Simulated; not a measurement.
**TiAl3: 6 runs along one coordinate**

System: TiAl3 (Amm2, 8 atoms in the cell).
Method: DFT LDA, scalar-relativistic, plane waves, PAW, PAW set soft_1, no spin polarisation.

The 6 runs differ only in the geometry, by a shift of atoms along one path in a fixed cell. The shift s is measured from run 4: Al4 moves along the Cartesian direction (0.00, 0.00, −1.00), and Al3, Al5 and Al6 with it in fixed proportion. The structure derives from a Materials Project entry.

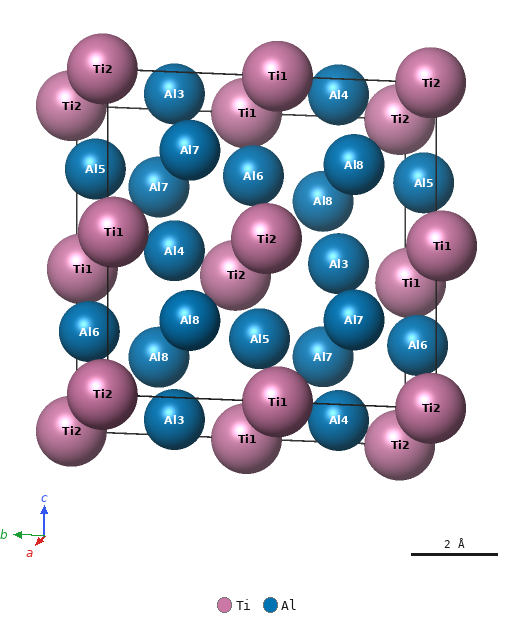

Figure 1. The structure of run 4 (spheres-only view of the cell 2 times as large as that of the calculation, set on its symmetry axes, seen at an oblique angle; atoms are numbered from 1 in the order of the input).

### Input of run 4
```yaml
crystal:
  lattice:
    - [-3.9105245017, 0.0, 0.0]
    - [0.0, 3.9105245017, 3.9105245017]
    - [0.0, 3.9105245017, -3.9105245017]
  atoms:
    - { symbol: Ti, position: [0.0, 0.4832503287, 0.4832503287] }
    - { symbol: Ti, position: [0.0, 0.0167496713, 0.0167496713] }
    - { symbol: Al, position: [0.5, 0.7407940738, 0.7592059262] }
    - { symbol: Al, position: [0.5, 0.2592059262, 0.2407940738] }
    - { symbol: Al, position: [0.5, 0.7407940738, 0.2407940738] }
    - { symbol: Al, position: [0.5, 0.2592059262, 0.7592059262] }
    - { symbol: Al, position: [0.0, 0.5112783812, -0.0112783812] }
    - { symbol: Al, position: [0.0, -0.0112783812, 0.5112783812] }
basis:
  ecutwfc: 520.0
kpoints:
  mp_grid: { grid: [10, 8, 8] }
hamiltonian:
  xc: lda
  pseudopotentials: { kind: paw, paw: { folder: soft_1 } }
scf:
  occupations: { method: gaussian, width: 0.15 }
output:
  forces: true
  stress: true
  eigenvalues: true
```

Command:
```bash
dft run input.yaml --threads 4 --pin off --max-ram 8192MiB --backend cpu --events-out ev --progress --plain --runs-dir out
```

Lattice vectors (Å) and fractional positions of run 4:
```
  -3.910525    0.000000    0.000000
   0.000000    3.910525    3.910525
   0.000000    3.910525   -3.910525
Ti  0.000000  0.483250  0.483250
Ti  0.000000  0.016750  0.016750
Al  0.500000  0.740794  0.759206
Al  0.500000  0.259206  0.240794
Al  0.500000  0.740794  0.240794
Al  0.500000  0.259206  0.759206
Al  0.000000  0.511278 -0.011278
Al  0.000000 -0.011278  0.511278
```

Run 3 differs from it as follows:
```diff
-    - { symbol: Al, position: [0.5, 0.7407940738, 0.7592059262] }
-    - { symbol: Al, position: [0.5, 0.2592059262, 0.2407940738] }
-    - { symbol: Al, position: [0.5, 0.7407940738, 0.2407940738] }
-    - { symbol: Al, position: [0.5, 0.2592059262, 0.7592059262] }
+    - { symbol: Al, position: [0.5, 0.7361911107, 0.7638088893] }
+    - { symbol: Al, position: [0.5, 0.2638088893, 0.2361911107] }
+    - { symbol: Al, position: [0.5, 0.7361911107, 0.2361911107] }
+    - { symbol: Al, position: [0.5, 0.2638088893, 0.7638088893] }
```

### Results, with one run withheld

```csv
run,shift s of Al4 (Å),"free energy per atom, from the lowest run given (meV)",pressure (GPa),force along the path (eV/Å)
1,−0.1080,78.00,2.90,7.306
2,−0.0720,49.02,2.01,5.606
3,−0.0360,?,?,?
4,0.0000,12.07,0.86,2.688
5,0.0360,3.01,0.57,1.339
6,0.0720,0.00,0.48,0.000
```

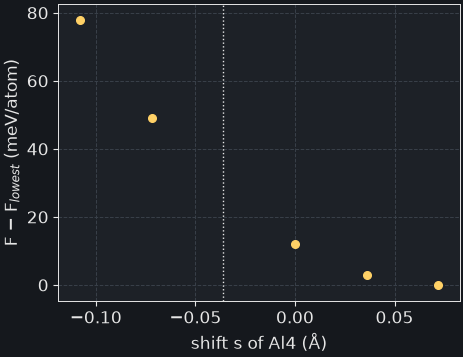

Figure 2. Free energy per atom of the runs given; the dotted line marks run 3.

What should run 3 give?

A cubic polynomial in the coordinate, fitted to the 5 runs given, misses them by at most 0.06 meV per atom. With x = s + 0.0144, it reads F = 17.309 − 403.54 x + 2476.7 x² − 1474.1 x³ (meV per atom). At run 3 it gives 27.20 meV per atom, and the run itself gives 27.27. The slope of the fit gives a force −dF/ds of 4.101 eV/Å along the path (summed over the atoms that move), and the printed forces give 4.086 eV/Å. The fit has no minimum inside this range.

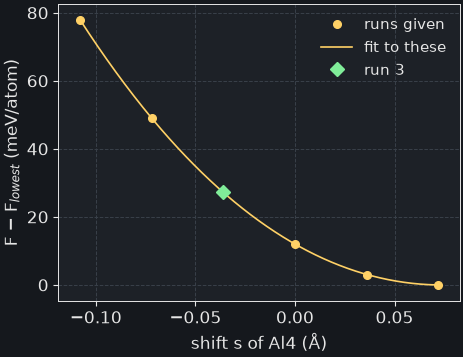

Figure 3. The fit and the withheld run.

### Output, shortened to warnings, some set-up lines, iterations and results (run 3)
```
Warning: [file] the record states the generating functional pbe (its physics header spells it `PBE`), which answers neither for hamiltonian.xc's functional nor for the lda family's — results may be inconsistent (PPs are generated against a specific XC)
Warning: [file] the record states the generating functional pbe (its physics header spells it `PBE`), which answers neither for hamiltonian.xc's functional nor for the lda family's — results may be inconsistent (PPs are generated against a specific XC)
Basis set: ecut = 520 eV, 3203 PW (Γ)
Symmetry: 4 space group operations
k-points: 126 of 640 (time reversal used)
Initial density: superposition of atomic densities (chi_scale 0.1, normalization cell, long waves kept (reshape's long-wave potential 0.00 eV rms))
[...]
SCF iter   1: F=—  HF=-7981.621061 eV  |F-HF|=—  |Δ(HF+E_count)|=         —  Δρ=3.06e-2  dr2=1.84e0  ethr=3.10e-3  ⟨swp⟩=6.3  Hψ=16457  notcnv=0
SCF iter   2: F=—  HF=-7981.070071 eV  |F-HF|=—  |Δ(HF+E_count)|=   5.51e-1  Δρ=1.93e-2  dr2=7.94e-1  ethr=3.10e-3  ⟨swp⟩=2.0  Hψ=5228  notcnv=0  defer=119
SCF iter   3: F=—  HF=-7980.727845 eV  |F-HF|=—  |Δ(HF+E_count)|=   3.42e-1  Δρ=2.17e-3  dr2=4.32e-3  ethr=1.89e-3  ⟨swp⟩=2.1  Hψ=5617  notcnv=0  defer=190
SCF iter   4: F=—  HF=-7980.725771 eV  |F-HF|=—  |Δ(HF+E_count)|=   2.07e-3  Δρ=4.98e-4  dr2=2.37e-4  ethr=1.03e-5  ⟨swp⟩=2.6  Hψ=6187  notcnv=0  defer=190
SCF iter   5: F=—  HF=-7980.725683 eV  |F-HF|=—  |Δ(HF+E_count)|=   8.84e-5  Δρ=9.47e-5  dr2=1.43e-5  ethr=5.64e-7  ⟨swp⟩=2.1  Hψ=5113  notcnv=0  defer=190
SCF iter   6: F=—  HF=-7980.725677 eV  |F-HF|=—  |Δ(HF+E_count)|=   5.65e-6  Δρ=1.89e-5  dr2=4.80e-7  ethr=3.41e-8  ⟨swp⟩=2.2  Hψ=4776  notcnv=0  defer=192
SCF iter   7: F=-7980.725677 eV  HF=-7980.725677 eV  |F-HF|=4.06e-9  |Δ(HF+E_count)|=   7.57e-8  Δρ=2.58e-6  dr2=8.77e-9  ethr=2.38e-10  ⟨swp⟩=10.2  Hψ=15737  notcnv=0
SCF 1 converged in 7 iterations: F = -7980.725677 eV  dr2 = 8.77e-9
SCF converged after 7 iterations
Free energy (F): -7980.725677 eV
Harris-Foulkes:  -7980.725677 eV  (|F-HF|=4.06e-9)
Internal energy: -7980.674996 eV  (E = F + TS)
E sigma→0 (E₀):  -7980.700337 eV
Entropy (-TS):   -0.050681 eV (-6.335 meV/atom)
Fermi energy:    10.570334 eV
--- Per-component energies (eV) ---
  E_band       = -281.841903
  E_kinetic    = 711.052347
  E_local      = -2474.028868  (includes V_loc(G=0)·N_el)
  E_nonlocal   = 198.936031
  E_hartree    = 1065.927614
  E_xc         = -460.431268
  E_vxc        = -474.321169  (∫ρ·V_xc dr)
  E_paw        = -4661.909489  (= ΣΔE_a)
  E_vpaw       = -375.332774  (= ΣTr[D̂ρ^β])
  E_aug_tail   = -0.000046  (compensation charges beyond the density's cutoff)
  E_ewald      = -2361.207519
  E_core_change = 0.986201  (= ΣΔE_core)
  E_smearing   = -0.050681  (= −TS)
  E_closure    = -0.000000  (closes the sum)
  Σ components = -7980.725677   (vs F -7980.725677, Δ=0.00e0)
--- Forces (eV/Å), atoms counted from 1 ---
  atom   1  Ti     0.00000000     0.70990128    -0.05850322
  atom   2  Ti     0.00000000    -0.70990128    -0.05850322
  atom   3  Al     0.00000000     0.00000000     1.09966843
  atom   4  Al     0.00000000     0.00000000    -0.95031305
  atom   5  Al    -0.00000000     1.01806245     0.02828012
  atom   6  Al     0.00000000    -1.01806245     0.02828012
  atom   7  Al     0.00000000     0.00000000    -0.28534179
  atom   8  Al     0.00000000     0.00000000     0.19644055
  max |Σ_I F_I| component: 7.93e-6 eV/Å
--- Stress (GPa, compression-positive) ---
        0.748781       0.000000       0.000000
        0.000000       2.413786       0.000000
        0.000000       0.000000       0.834758
  P = ⅓ Tr σ = 1.3324 GPa (13.324 kbar)
```

The program warns: the PAW datasets were made with another functional.

Run times: 6 timed runs behind this (LDA single point; inputs of 8 atoms) took 18 to 27 s of wall time each (median 26 s), on 4 threads of Arm Neoverse N1. The hosts were shared, so the times are rough. The program was a development build.
